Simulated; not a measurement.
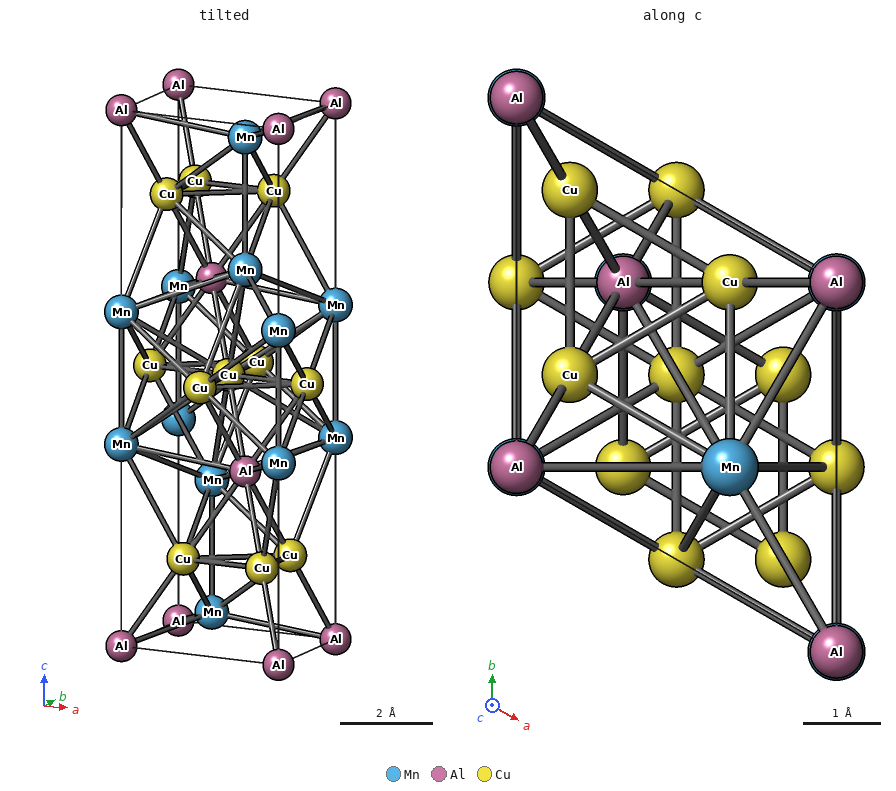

Crystal structure, ball-and-stick style, seen slightly off an axis and along the c axis. Lines trace the edges of the conventional unit cell. Cell: a = 4.84 Å, b = 4.84 Å, c = 11.79 Å, α = 90.00°, β = 90.00°, γ = 120.00°.

It goes back to a structure listed in the Materials Project. Earlier steps of the study, as a rule a relaxation of our own, may have changed the cell and positions, so they can lie some per cent off the listed ones. A calculation with the program used it as input.

> State composition, symmetry and coordination.

The formula is Mn2AlCu3. It belongs to space group R-3m (No. 166) and has a rhombohedral (trigonal R) lattice. Cell content 6 Mn, 3 Al, 9 Cu; Z = 3. Mn is coordinated by nine Cu, four Mn and three Al (about 2.8 Å to Cu, 2.9 to 3.0 Å to Mn, 2.8 Å to Al). Each Al has six Cu and six Mn (about 2.4 Å to Cu, 2.8 Å to Mn). Cu is linked to six Mn, four Cu and two Al (about 2.8 Å to Mn, 2.4 Å to Cu, 2.4 Å to Al). The bonds build a three-dimensional framework.

All computed values are from DFT PBE, scalar-relativistic, plane waves, PAW. Settings: an energy cutoff of 420 eV, k-points about 0.13 Å⁻¹ apart, Gaussian smearing of 0.1 eV, collinear spins.

> Which atoms carry magnetic moments in this run, and how do they order?

The state reached is antiferromagnetic. Sizes: Mn 3.7 μB; net moment 0.0 μB in the run's cell of 6 atoms.

> Classify it as metallic or gapped, with the value.

No gap: in this calculation bands cross the Fermi level.

> How are the electrons shared out in a Bader analysis?

Mn +0.44 e; Al +1.39 e; Cu -0.76 e.

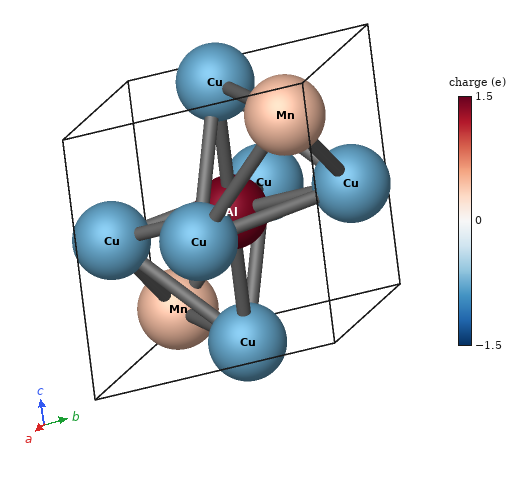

The atoms coloured by those charges. The run's cell of 6 atoms is drawn, so axes and origin can differ from the first picture.

> Has the structure come to rest?

Yes. All forces vanish to within 0.01 eV/Å. The pressure is 0.0 GPa, close to zero.

Cost: a run of the calculation behind this (6 atoms in its input, 2 SCF iterations) took 4.4 min (wall time) on one thread of Intel Xeon 6975P-C (Granite Rapids), with a peak memory of 1.6 GiB. Command: `dft run input.yaml --threads 1 --pin off --max-ram 2560MiB --backend cpu --events-out ev --progress --plain --runs-dir out`. The host was shared, and the program was a development build.
